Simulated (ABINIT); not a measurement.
## Run report: TlCl, optical-spectrum calculation (part 2 of 2)

TlCl (Pm-3m, 2 atoms in the cell); Kohn-Sham DFT of a periodic cell, PBE, PseudoDojo NC SR PBE v0.4.1 standard, no spin polarisation (ABINIT 10.8.3); cutoff 707.5 eV, 8×8×8 k-mesh, fixed occupations. The structure derives from an entry of the Crystallography Open Database.

Geometry of the input (Å; fractional positions):
```
3.8340  0.0000  0.0000
0.0000  3.8340  0.0000
0.0000  0.0000  3.8340
Tl 0.0000  0.0000  0.0000
Cl 0.5000  0.5000  0.5000
```

### The program's output, continued
```
--- !ResultsGS
iteration_state: {dtset: 1, }
comment   : Summary of ground state results
lattice_vectors:
- [  7.2452100,   0.0000000,   0.0000000, ]
- [  0.0000000,   7.2452100,   0.0000000, ]
- [  0.0000000,   0.0000000,   7.2452100, ]
lattice_lengths: [   7.24521,    7.24521,    7.24521, ]
lattice_angles: [ 90.000,  90.000,  90.000, ] # degrees, (23, 13, 12)
lattice_volume:   3.8032329E+02
convergence: {deltae:  2.288E-12, res2:  6.267E-13, residm:  6.716E-16, diffor: null, }
etotal    :  -7.72771449E+01
entropy   :   0.00000000E+00
fermie    :   6.90831998E-02
cartesian_stress_tensor: # hartree/bohr^3
- [ -3.39919119E-05,   0.00000000E+00,   0.00000000E+00, ]
- [  0.00000000E+00,  -3.39919119E-05,   0.00000000E+00, ]
- [  0.00000000E+00,   0.00000000E+00,  -3.39919119E-05, ]
pressure_GPa:   1.0001E+00
xred      :
- [  0.0000E+00,   0.0000E+00,   0.0000E+00, Tl]
- [  5.0000E-01,   5.0000E-01,   5.0000E-01, Cl]
cartesian_forces: # hartree/bohr
- [ -0.00000000E+00,  -0.00000000E+00,  -0.00000000E+00, ]
- [ -0.00000000E+00,  -0.00000000E+00,  -0.00000000E+00, ]
force_length_stats: {min:   0.00000000E+00, max:   0.00000000E+00, mean:   0.00000000E+00, }
...

 Integrated electronic density in atomic spheres:
 ------------------------------------------------
 Atom  Sphere_radius  Integrated_density
    1        2.00000          9.37339541
    2        2.00000          5.01310619
================================================================================

 ----iterations are completed or convergence reached----

 Mean square residual over all n,k,spin=   62.291E-18; max=  67.159E-17
 reduced coordinates (array xred) for    2 atoms
       0.000000000000      0.000000000000      0.000000000000
       0.500000000000      0.500000000000      0.500000000000
 rms dE/dt=  0.0000E+00; max dE/dt=  0.0000E+00; dE/dt below (all hartree)
    1       0.000000000000      0.000000000000      0.000000000000
    2       0.000000000000      0.000000000000      0.000000000000

 cartesian coordinates (angstrom) at end:
    1      0.00000000000000     0.00000000000000     0.00000000000000
    2      1.91699999869546     1.91699999869546     1.91699999869546

 cartesian forces (hartree/bohr) at end:
    1     -0.00000000000000    -0.00000000000000    -0.00000000000000
    2     -0.00000000000000    -0.00000000000000    -0.00000000000000
 frms,max,avg= 0.0000000E+00 0.0000000E+00   0.000E+00  0.000E+00  0.000E+00 h/b

 cartesian forces (eV/Angstrom) at end:
    1     -0.00000000000000    -0.00000000000000    -0.00000000000000
    2     -0.00000000000000    -0.00000000000000    -0.00000000000000
 frms,max,avg= 0.0000000E+00 0.0000000E+00   0.000E+00  0.000E+00  0.000E+00 e/A
 length scales=  7.245209961800  7.245209961800  7.245209961800 bohr
              =  3.833999997391  3.833999997391  3.833999997391 angstroms
 Fermi (or HOMO) energy (hartree) =   0.06908   Average Vxc (hartree)=  -0.34417
 Eigenvalues (hartree) for nkpt=  20  k points:
 kpt#   1, nband= 10, wtk=  0.01563, kpt=  0.0625  0.0625  0.0625 (reduced coord)
  -0.42908   -0.28825   -0.28825   -0.27988   -0.27984   -0.27984   -0.09476    0.01868
   0.01868    0.02974
 prteigrs : prtvol=0 or 1, do not print more k-points.

--- !EnergyTerms
iteration_state     : {dtset: 1, }
comment             : Components of total free energy in Hartree
kinetic             :  3.70185281016480E+01
hartree             :  1.38672032157692E+01
xc                  : -2.36670918008207E+01
Ewald energy        : -5.27578359428210E+01
psp_core            :  2.44635729563555E+00
local_psp           : -4.57900306677329E+01
non_local_psp       : -8.39427507214807E+00
total_energy        : -7.72771448704699E+01
total_energy_eV     : -2.10281823705698E+03
band_energy         : -3.72083891097356E+00
...

 Cartesian components of stress tensor (hartree/bohr^3)
  sigma(1 1)= -3.39919119E-05  sigma(3 2)=  0.00000000E+00
  sigma(2 2)= -3.39919119E-05  sigma(3 1)=  0.00000000E+00
  sigma(3 3)= -3.39919119E-05  sigma(2 1)=  0.00000000E+00

-Cartesian components of stress tensor (GPa)         [Pressure=  1.0001E+00 GPa]
- sigma(1 1)= -1.00007658E+00  sigma(3 2)=  0.00000000E+00
- sigma(2 2)= -1.00007658E+00  sigma(3 1)=  0.00000000E+00
- sigma(3 3)= -1.00007658E+00  sigma(2 1)=  0.00000000E+00

================================================================================
== DATASET  2 ==================================================================

--- !DatasetInfo
iteration_state: {dtset: 2, }
dimensions: {natom: 2, nkpt: 20, mband: 26, nsppol: 1, nspinor: 1, nspden: 1, mpw: 2430, }
cutoff_energies: {ecut:  26.0, pawecutdg:  -1.0, }
electrons: {nelect:   2.00000000E+01, charge:   0.00000000E+00, occopt:   1.00000000E+00, tsmear:   1.00000000E-02, }
meta: {optdriver: 0, ionmov: 0, optcell: 0, iscf: -2, paral_kgb: 0, }
...

 mkfilename : getden/=0, take file _DEN from output of DATASET   1.

 Exchange-correlation functional for the present dataset will be:
  GGA: Perdew-Burke-Ernzerhof functional - ixc=11
  J.P.Perdew, K.Burke, M.Ernzerhof, PRL 77, 3865 (1996)

 Real(R)+Recip(G) space primitive vectors, cartesian coordinates (Bohr,Bohr^-1):
 R(1)=  7.2452100  0.0000000  0.0000000  G(1)=  0.1380222  0.0000000  0.0000000
 R(2)=  0.0000000  7.2452100  0.0000000  G(2)=  0.0000000  0.1380222  0.0000000
 R(3)=  0.0000000  0.0000000  7.2452100  G(3)=  0.0000000  0.0000000  0.1380222
 Unit cell volume ucvol=  3.8032329E+02 bohr^3
 Angles (23,13,12)=  9.00000000E+01  9.00000000E+01  9.00000000E+01 degrees

 getcut: wavevector=  0.0000  0.0000  0.0000  ngfft=  36  36  36
         ecut(hartree)=     26.000   => boxcut(ratio)=   2.16471
--------------------------------------------------------------------------------

================================================================================
 Non-SCF case, kpt    1 (  0.06250  0.06250  0.06250), residuals and eigenvalues=
  4.46E-13  3.45E-13  8.98E-13  3.68E-13  8.54E-13  7.71E-13  5.27E-13  8.50E-13
  5.84E-13  9.66E-13  2.34E-13  3.18E-13  4.78E-13  5.90E-13  4.97E-13  4.56E-13
  7.51E-13  9.38E-13  5.65E-13  5.88E-13  4.82E-13  4.43E-13  8.15E-11  1.04E-09
  2.01E-06  1.54E-07
 -4.2908E-01 -2.8825E-01 -2.8825E-01 -2.7988E-01 -2.7984E-01 -2.7984E-01
 -9.4762E-02  1.8682E-02  1.8682E-02  2.9739E-02  3.3610E-01  3.3610E-01
  3.3852E-01  3.9426E-01  3.9426E-01  5.5436E-01  5.7734E-01  5.7734E-01
  6.0624E-01  6.6223E-01  6.6223E-01  6.9676E-01  7.5183E-01  7.5183E-01
  8.2227E-01  8.7083E-01
 prteigrs : prtvol=0 or 1, do not print more k-points.

--- !ResultsGS
iteration_state: {dtset: 2, }
comment   : Summary of ground state results
lattice_vectors:
- [  7.2452100,   0.0000000,   0.0000000, ]
- [  0.0000000,   7.2452100,   0.0000000, ]
- [  0.0000000,   0.0000000,   7.2452100, ]
lattice_lengths: [   7.24521,    7.24521,    7.24521, ]
lattice_angles: [ 90.000,  90.000,  90.000, ] # degrees, (23, 13, 12)
lattice_volume:   3.8032329E+02
convergence: {deltae:  0.000E+00, res2:  0.000E+00, residm:  9.999E-13, diffor:  0.000E+00, }
etotal    :  -7.72771449E+01
entropy   :   0.00000000E+00
fermie    :   6.90831998E-02
cartesian_stress_tensor: null
pressure_GPa: null
xred      :
- [  0.0000E+00,   0.0000E+00,   0.0000E+00, Tl]
- [  5.0000E-01,   5.0000E-01,   5.0000E-01, Cl]
cartesian_forces: null
force_length_stats: {min: null, max: null, mean: null, }
...

 Integrated electronic density in atomic spheres:
 ------------------------------------------------
 Atom  Sphere_radius  Integrated_density
    1        2.00000          9.37339541
    2        2.00000          5.01310619
================================================================================

 ----iterations are completed or convergence reached----

 Mean square residual over all n,k,spin=   57.630E-14; max=  99.992E-14
 reduced coordinates (array xred) for    2 atoms
       0.000000000000      0.000000000000      0.000000000000
       0.500000000000      0.500000000000      0.500000000000

 cartesian coordinates (angstrom) at end:
    1      0.00000000000000     0.00000000000000     0.00000000000000
    2      1.91699999869546     1.91699999869546     1.91699999869546
 length scales=  7.245209961800  7.245209961800  7.245209961800 bohr
              =  3.833999997391  3.833999997391  3.833999997391 angstroms
 Eigenvalues (hartree) for nkpt=  20  k points:
 kpt#   1, nband= 26, wtk=  0.01563, kpt=  0.0625  0.0625  0.0625 (reduced coord)
  -0.42908   -0.28825   -0.28825   -0.27988   -0.27984   -0.27984   -0.09476    0.01868
   0.01868    0.02974    0.33610    0.33610    0.33852    0.39426    0.39426    0.55436
   0.57734    0.57734    0.60624    0.66223    0.66223    0.69676    0.75183    0.75183
   0.82227    0.87083
 prteigrs : prtvol=0 or 1, do not print more k-points.

================================================================================
== DATASET  3 ==================================================================

--- !DatasetInfo
iteration_state: {dtset: 3, }
dimensions: {natom: 2, nkpt: 20, mband: 22, nsppol: 1, nspinor: 1, nspden: 1, mpw: 2430, }
cutoff_energies: {ecut:  26.0, pawecutdg:  -1.0, }
electrons: {nelect:   2.00000000E+01, charge:   0.00000000E+00, occopt:   1.00000000E+00, tsmear:   1.00000000E-02, }
meta: {optdriver: 8, wfk_task: 7, }
...

 mkfilename : getwfk/=0, take file _WFK from output of DATASET   2.

 Exchange-correlation functional for the present dataset will be:
  GGA: Perdew-Burke-Ernzerhof functional - ixc=11
  J.P.Perdew, K.Burke, M.Ernzerhof, PRL 77, 3865 (1996)

--------------------------------------------------------------------------------

 Computation of velocity matrix elements (DDK)

 Parameters extracted from the Abinit header:
    ecut:     26.0
    nkpt:    512
    mband:   26
    nsppol:  1
    nspinor: 1
    useylm:  0
    inclvkb: 2
    bmin: 1, bmax: 26
    Computing diagonal and off-diagonal matrix elements
    Between band index bmin: 1, bmax: 26

== END DATASET(S) ==============================================================
================================================================================

 -outvars: echo values of variables after computation  --------
            acell      7.2452099618E+00  7.2452099618E+00  7.2452099618E+00 Bohr
           etotal1    -7.7277144870E+01
           etotal3     0.0000000000E+00
            fcart1    -0.0000000000E+00 -0.0000000000E+00 -0.0000000000E+00
                      -0.0000000000E+00 -0.0000000000E+00 -0.0000000000E+00
            fcart3     0.0000000000E+00  0.0000000000E+00  0.0000000000E+00
                       0.0000000000E+00  0.0000000000E+00  0.0000000000E+00
           strten1    -3.3991911905E-05 -3.3991911905E-05 -3.3991911905E-05
                       0.0000000000E+00  0.0000000000E+00  0.0000000000E+00
           strten3     0.0000000000E+00  0.0000000000E+00  0.0000000000E+00
                       0.0000000000E+00  0.0000000000E+00  0.0000000000E+00
           xangst      0.0000000000E+00  0.0000000000E+00  0.0000000000E+00
                       1.9169999987E+00  1.9169999987E+00  1.9169999987E+00
             xred      0.0000000000E+00  0.0000000000E+00  0.0000000000E+00
                       5.0000000000E-01  5.0000000000E-01  5.0000000000E-01
 Calculation completed.
```

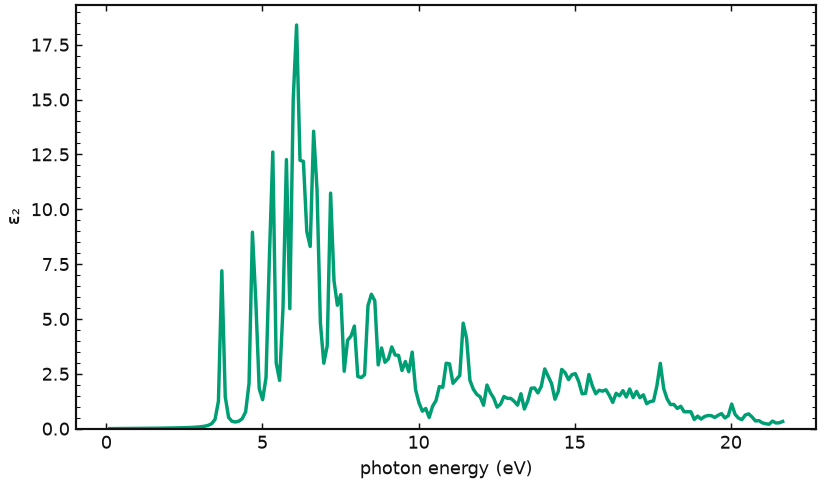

Imaginary part of the dielectric function (first component that the program prints). The highest peak, 18.4, lies at 6.09 eV.

### Summary

| quantity | value |
| --- | --- |
| outcome | converged |
| space group (tolerance 0.01 Å) | Pm-3m (221) |
| electrons treated | 20 |
| free energy | −2102.8182 eV |
| Fermi energy of the self-consistent step | 1.880 eV |
| pressure | 1.00 GPa |
| largest force (length of the vector) | under 0.001 eV/Å |
| hardware | 1 thread of Arm Neoverse V1, 24 GiB of memory available, shared host |

### Remarks

Spin–orbit coupling is left out, which matters for Tl.
